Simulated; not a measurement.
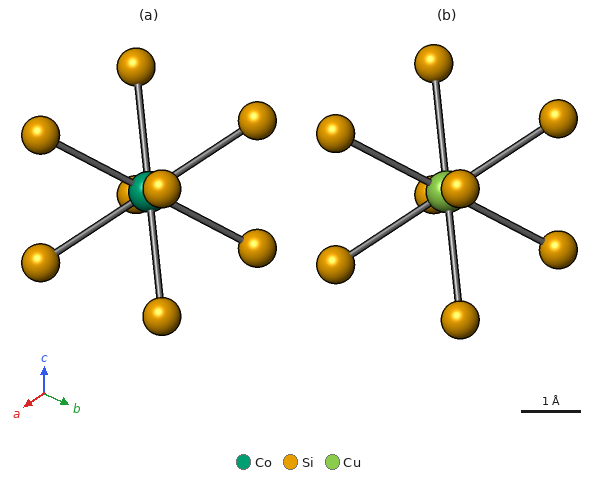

Left: perfect CoSi2. Right: the same region with one point defect, after relaxing the atoms in a supercell of 24 sites. Style: ball-and-stick. Shown: the atoms within 3.3 Å of one point, from a free direction.

These are results of an electronic-structure code, DFT PBEsol, scalar-relativistic, plane waves, PAW, not measurements. Settings: plane-wave cutoff 420 eV; k-point mesh 4 × 4 × 4; occupations gaussian; smearing width 0.1 eV; no spin polarisation. The cell is small and the k-mesh coarse, so the numbers are rough. The axes drawn are those of the host's conventional cell.

Which defect is it?

A cobalt atom is replaced by copper.

The charge state of the cell is 0.

What does the relaxation do around it?

In the host the Co atom has 8 Si at 2.30 Å; the Cu atom ends with 8 Si at 2.36 Å. Of the host's atoms, a silicon atom moves furthest from its site, by 0.06 Å. Relaxing the atoms from the host's sites lowers the energy by 0.27 eV. At a tolerance of 0.02 Å the relaxed supercell has space group Fm-3m.

Limits of the set-up: an element that often carries a moment was run without spin polarisation.

Wall times with 24 atoms in the input, where recorded: PBEsol single point, 6.6 s; PBEsol relaxation, 24 s. They ran on 4 threads of Intel Xeon Platinum 8259CL (Skylake/Cascade Lake). Each time covers all that its run computed. The machines were shared, so the times are rough. The program was a development build.
